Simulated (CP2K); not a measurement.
## Energy of AlNi along an even scaling of the cell

System: AlNi (Pm-3m, 2 atoms in the cell).
Method: Kohn-Sham DFT of a periodic cell, PBEsol, GTH-PBE with UZH-TZVP basis (short-range sets on d metals), spin-polarised (CP2K 2026.2).

The 6 runs differ only in the geometry, by an even scaling of the cell at fixed fractional positions. The structure derives from an entry of the Crystallography Open Database.

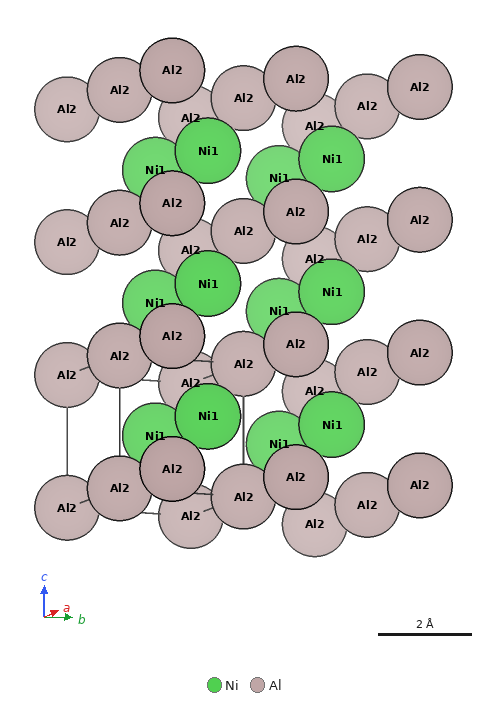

Figure 1. The structure of run 4 (spheres-only view of the cell of the calculation, repeated 2 × 2 × 3, seen at an oblique angle; atoms are numbered from 1 in the order of the input). An atom can appear more than once, as a periodic image.

### Input of run 4
```
&GLOBAL
  PROJECT alni_eos
  RUN_TYPE ENERGY_FORCE
  PRINT_LEVEL LOW
&END GLOBAL
&FORCE_EVAL
  METHOD QS
  STRESS_TENSOR ANALYTICAL
  &DFT
    BASIS_SET_FILE_NAME BASIS_MOLOPT_UCL
    BASIS_SET_FILE_NAME BASIS_MOLOPT_UZH
    POTENTIAL_FILE_NAME GTH_POTENTIALS
    UKS T
    MULTIPLICITY 2
    WFN_RESTART_FILE_NAME previous-RESTART.kp
    &MGRID
      CUTOFF 600
      REL_CUTOFF 60
      NGRIDS 4
    &END MGRID
    &QS
      METHOD GPW
      EPS_DEFAULT 1.0E-10
    &END QS
    &KPOINTS
      SCHEME MONKHORST-PACK 9 9 9
      GAMMA_CENTERED T
      SYMMETRY T
      SYMMETRY_BACKEND SPGLIB
    &END KPOINTS
    &SCF
      SCF_GUESS RESTART
      EPS_SCF 1.0E-6
      MAX_SCF 150
      ADDED_MOS 13 14
      CHOLESKY OFF
      EPS_EIGVAL 1.0E-7
      &DIAGONALIZATION ON
        ALGORITHM STANDARD
      &END DIAGONALIZATION
      &MIXING ON
        METHOD PULAY_MIXING
        ALPHA 0.4
        BETA 1.5
        NBUFFER 6
      &END MIXING
      &SMEAR ON
        METHOD FERMI_DIRAC
        ELECTRONIC_TEMPERATURE [K] 580.226
      &END SMEAR
    &END SCF
    &XC
      &XC_FUNCTIONAL
        &PBE
          PARAMETRIZATION PBESOL
        &END PBE
      &END XC_FUNCTIONAL
    &END XC
    &PRINT
      &KPOINTS ON
      &END KPOINTS
      &MULLIKEN ON
      &END MULLIKEN
      &MO ON
        ENERGIES T
        OCCUPATION_NUMBERS T
        &EACH
          QS_SCF 0
        &END EACH
        ADD_LAST NUMERIC
      &END MO
    &END PRINT
  &END DFT
  &SUBSYS
    &CELL
      A 2.9000800262 0.0000000000 0.0000000000
      B 0.0000000000 2.9000800262 0.0000000000
      C 0.0000000000 0.0000000000 2.9000800262
      PERIODIC XYZ
    &END CELL
    &COORD
      SCALED
      Ni  0.5000000000 0.5000000000 0.5000000000
      Al  0.0000000000 0.0000000000 0.0000000000
    &END COORD
    &KIND Ni
      BASIS_SET TZVP-MOLOPT-SR-GTH-q18
      POTENTIAL GTH-PBE-q18
      MAGNETIZATION 1.0
    &END KIND
    &KIND Al
      BASIS_SET TZVP-MOLOPT-PBE-GTH-q3
      POTENTIAL GTH-PBE-q3
      POTENTIAL_FILE_NAME POTENTIAL_UZH
    &END KIND
    &PRINT
      &ATOMIC_COORDINATES ON
      &END ATOMIC_COORDINATES
      &CELL ON
      &END CELL
      &SYMMETRY ON
      &END SYMMETRY
    &END PRINT
  &END SUBSYS
  &PRINT
    &FORCES ON
    &END FORCES
    &STRESS_TENSOR ON
    &END STRESS_TENSOR
  &END PRINT
&END FORCE_EVAL
```

Command:
```bash
OMP_NUM_THREADS=1 cp2k.psmp -i alni_eos.inp -o alni_eos.out
```

Run 2 differs from it as follows:
```diff
-      A 2.9000800262 0.0000000000 0.0000000000
-      B 0.0000000000 2.9000800262 0.0000000000
-      C 0.0000000000 0.0000000000 2.9000800262
+      A 2.8420627945 0.0000000000 0.0000000000
+      B 0.0000000000 2.8420627945 0.0000000000
+      C 0.0000000000 0.0000000000 2.8420627945
```

### Results, with one run withheld

| run | volume per atom (Å³) | free energy per atom, from the lowest run given (meV) | pressure (GPa) |
| --- | --- | --- | --- |
| 1 | 11.239 | 16.20 | 9.60 |
| 2 | 11.478 | ? | ? |
| 3 | 11.717 | 0.00 | 1.55 |
| 4 | 12.196 | 5.43 | −4.95 |
| 5 | 12.435 | 14.93 | −7.72 |
| 6 | 12.674 | 28.33 | −10.20 |

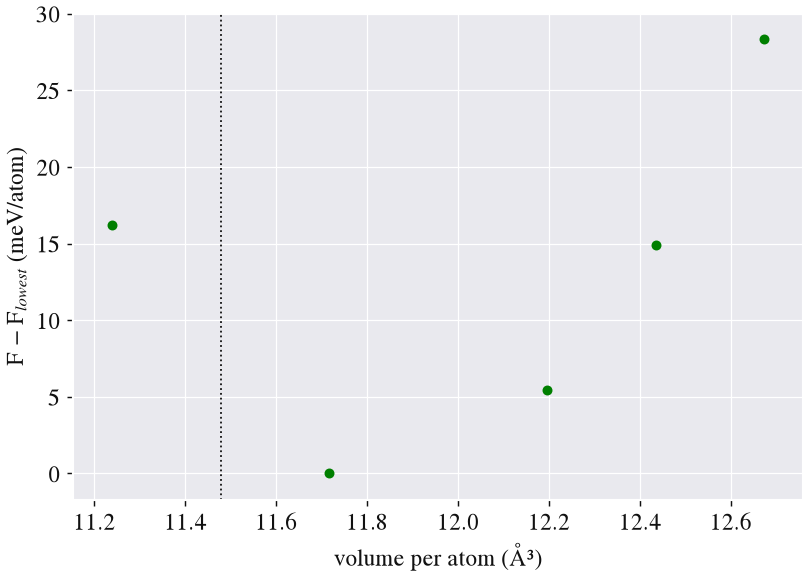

Figure 2. Free energy per atom of the runs given; the dotted line marks run 2.

Estimate the energy of run 2 from the others.

A cubic polynomial in V^(−2/3) (the Birch–Murnaghan form), fitted to the 5 runs given, misses them by under 0.01 meV per atom. With x = V^(−2/3) − 0.19043 Å⁻², it reads F = 1.4383 − 1718 x + 3.787e+05 x² + 2.6967e+05 x³ (meV per atom). At run 2 it gives 5.10 meV per atom, and the run itself gives 5.10. The slope of the fit gives a pressure −dF/dV of 5.36 GPa there, and the run prints 5.36 GPa. The fit has its minimum at 11.822 Å³ per atom, where V d²F/dV² gives 170 GPa: the bulk modulus at this level, since symmetry fixes the shape and the positions.

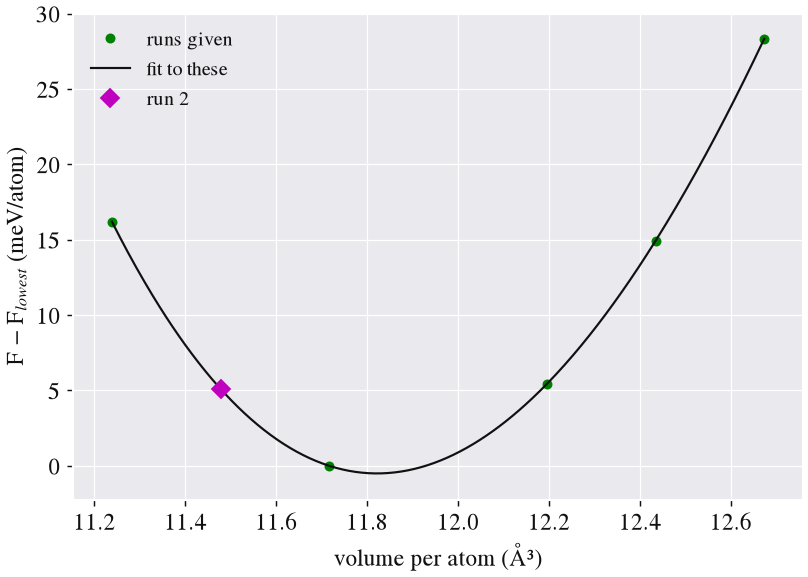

Figure 3. The fit and the withheld run.

### Some lines of the output (run 2)
```
[...]
 CELL| Volume [angstrom^3]:                                            22.956253
 CELL_REF| Volume [angstrom^3]:                                        22.956253
                        Smear method:                                FERMI_DIRAC
  Step     Update method      Time    Convergence         Total energy    Change
  Fermi energy:                                                 0.42206294809687
  Total energy:                                              -171.21815791382761
  Total energy (extrapolated to T->0):                       -171.21804449535406
 MO| E(Fermi):            0.422063 a.u.         11.484917 eV
 MO| Band gap:            0.045844 a.u.          1.247465 eV
```

Time and hardware: 6 timed runs behind this (PBEsol single point; inputs of 2 atoms) took 71 s to 1.7 min of wall time each (median 96 s), on one thread of Arm Neoverse V2. The hosts were shared, so the times are rough.
